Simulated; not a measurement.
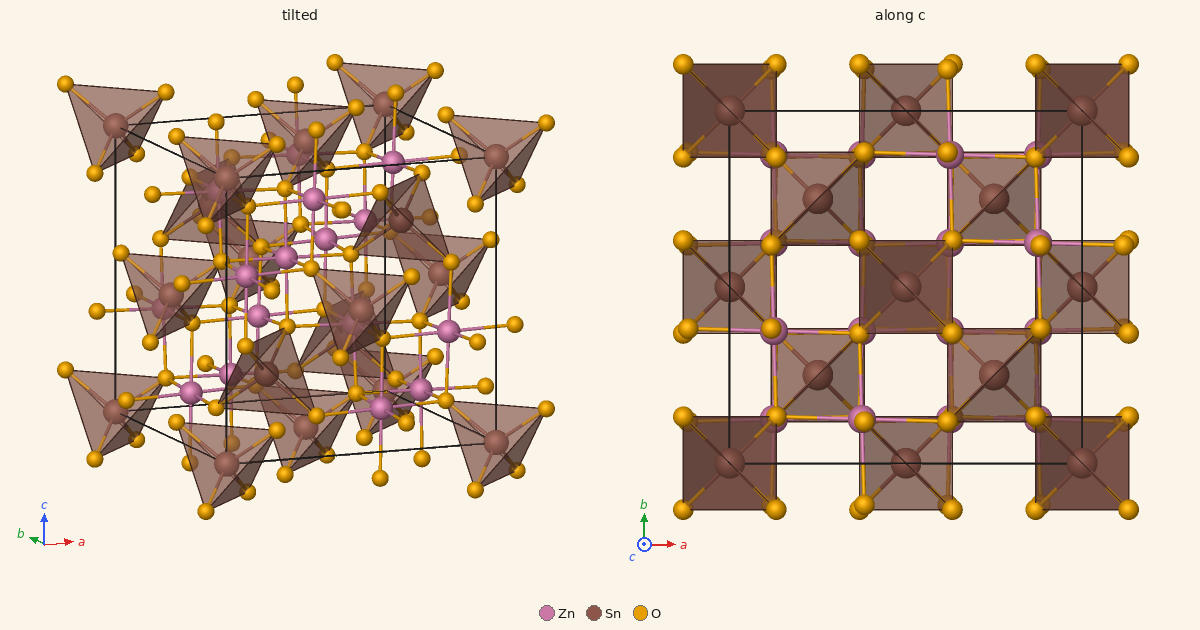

Structure drawing (polyhedral), viewed slightly off an axis and along the c axis. The edges of the conventional unit cell are marked. A few atoms beyond the faces are included.

Zn2SnO4, spinel, space group Fd-3m (No. 227), a = 8.639 Å, b = 8.639 Å, c = 8.639 Å, α = 90.00°, β = 90.00°, γ = 90.00°. Provenance: a structure listed in the Materials Project. Earlier steps of the study, as a rule a relaxation of our own, may have changed the cell and positions, so they can lie some per cent off the listed ones. It went into a calculation with the program.

This one geometry was computed with an electronic-structure code (DFT, plane waves, PAW) at five levels of theory: r2SCAN, PBE0, PBE, HSE06 and PBE with spin-orbit coupling. It was relaxed beforehand with r2SCAN.

Q: Which level gives the highest pressure at this volume, and what does that say about its equilibrium volume?

A: Highest: PBE (6.8 GPa) and PBE with spin-orbit coupling (6.8 GPa), which points to the largest equilibrium volume. Lowest, with the smallest volume: r2SCAN (0.0 GPa), PBE0 (-0.1 GPa) and HSE06 (0.1 GPa). Levels within 0.5 GPa of each other can't be told apart.

Q: How does the band gap change with the level of theory?

A: PBE: a gap of 0.59 eV, direct; PBE with spin-orbit coupling: a gap of 0.59 eV, direct; r2SCAN: a gap of 1.11 eV, direct; HSE06: a gap of 2.31 eV, direct; PBE0: a gap of 3.01 eV, direct.

Q: Collect the results in a table.

A:
| level | cutoff (eV) | k-mesh of the run's cell | gap (eV) | pressure (GPa) |
| --- | --- | --- | --- | --- |
| r2SCAN | 500 | 6×6×6 | 1.11 | 0.0 |
| PBE0 | 420 | 4×4×4 | 3.01 | -0.1 |
| PBE | 420 | 6×6×6 | 0.59 | 6.8 |
| HSE06 | 420 | 4×4×4 | 2.31 | 0.1 |
| PBE with spin-orbit coupling | 420 | 6×6×6 | 0.59 | 6.8 |

Gaps are taken on the k-mesh, the band path or extra points of each run.

Time and hardware: 5 timed runs behind this (inputs of 14 atoms) needed 6.2 to 83 s of wall time each (median 7.4 s), on one NVIDIA H100 GPU, with 2 threads of AMD EPYC 7R13 (Zen 3). For example: PBE band structure, 6.6 s; r2SCAN single point, 7.4 s; PBE0 single point, 77 s; HSE06 single point, 83 s. Each time covers all that its run computed. The hosts were shared, so the times are rough. The program was a development build.
